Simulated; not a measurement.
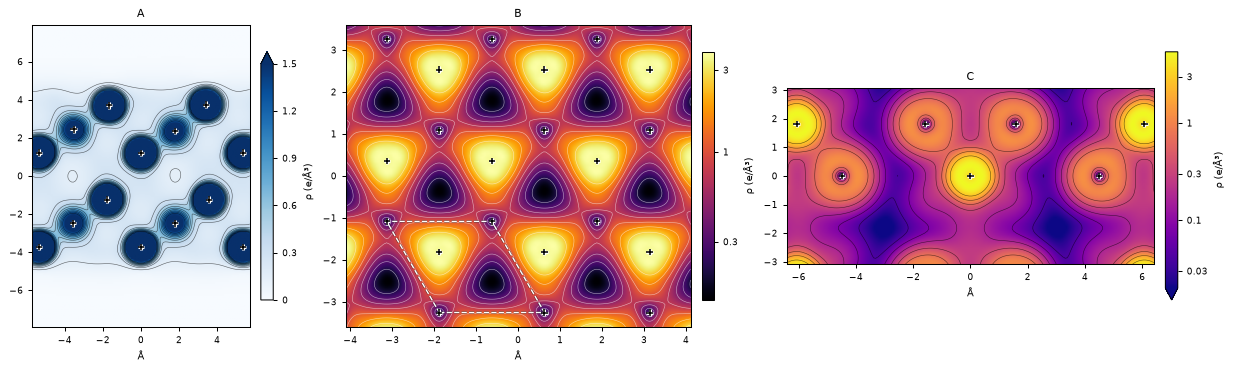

The valence electron density of 3 systems, each on a plane through atoms (crosses mark nuclei in the plane).

The calculation used an electronic-structure code, DFT PBE+D3(BJ), scalar-relativistic, plane waves, PAW.

System 1: BN, the (001) plane of the conventional cell. Space group R3m; a cell that goes back to a database of computed crystals (as listed there, or changed since), not necessarily the ambient phase.

System 2: Ta2C (slab), the (110) plane of the calculation cell, a cut from vacuum to vacuum. Not relaxed (largest force 1.9 eV/Å).

```yaml
crystal:
  lattice:
    - [6.19516, 0.00000, 0.00000]
    - [-3.09758, 5.36517, 0.00000]
    - [0.00000, 0.00000, 25.42528]
  atoms:
    - { symbol: Ta, position: [0.33333, 0.16667, 0.31465] }
    - { symbol: Ta, position: [0.33333, 0.66667, 0.31465] }
    - { symbol: Ta, position: [0.83333, 0.16667, 0.31465] }
    - { symbol: Ta, position: [0.83333, 0.66667, 0.31465] }
    - { symbol: C, position: [0.00000, 0.00000, 0.36385] }
    - { symbol: C, position: [0.00000, 0.50000, 0.36385] }
    - { symbol: C, position: [0.50000, 0.00000, 0.36385] }
    - { symbol: C, position: [0.50000, 0.50000, 0.36385] }
    - { symbol: Ta, position: [0.16667, 0.33333, 0.41305] }
    - { symbol: Ta, position: [0.16667, 0.83333, 0.41305] }
    - { symbol: Ta, position: [0.66667, 0.33333, 0.41305] }
    - { symbol: Ta, position: [0.66667, 0.83333, 0.41305] }
    - { symbol: Ta, position: [0.33281, 0.16355, 0.50939] }
    - { symbol: Ta, position: [0.33367, 0.66641, 0.50898] }
    - { symbol: Ta, position: [0.83333, 0.16677, 0.51021] }
    - { symbol: Ta, position: [0.83654, 0.66728, 0.50939] }
    - { symbol: C, position: [0.00392, 0.99617, 0.55779] }
    - { symbol: C, position: [0.99601, 0.49948, 0.55906] }
    - { symbol: C, position: [0.50060, 0.00408, 0.55906] }
    - { symbol: C, position: [0.49876, 0.50133, 0.55514] }
    - { symbol: Ta, position: [0.16350, 0.32958, 0.60624] }
    - { symbol: Ta, position: [0.17681, 0.82331, 0.60748] }
    - { symbol: Ta, position: [0.65188, 0.34823, 0.60923] }
    - { symbol: Ta, position: [0.67053, 0.83662, 0.60624] }
```

System 3: WS2, the (110) plane of the conventional cell. Space group P6₃/mmc; a cell that goes back to a database of computed crystals (as listed there, or changed since), not necessarily the ambient phase.

Match each panel to its system.

Panel A is system 2, Ta2C: the plane holds Ta and C. Ta–C (2.12 Å): ρ is about 0.72 e/Å³ halfway. Panel B is system 1, BN: the plane holds B and N. B–N (1.45 Å): ρ at the midpoint is about 1.8 e/Å³. Panel C is system 3, WS2: the plane holds W and S. W–S (2.41 Å): the density is about 0.63 e/Å³ at the midpoint.

Wall time of the runs: PBE+D3(BJ) single point (24 atoms), 17 s on 4 threads of Intel Xeon 6975P-C (Granite Rapids); PBE+D3(BJ) cell relaxation (2 runs, 2 to 6 atoms), 17 to 29 s each on 1 to 2 threads of Arm Neoverse V2. Launch command of the longest: `dft run input.yaml --threads 1 --pin off --max-ram 2560MiB --backend cpu --events-out ev --progress --plain --runs-dir out`. This isn't a like-for-like benchmark. The hosts were shared, so the times are rough. The program was a development build.
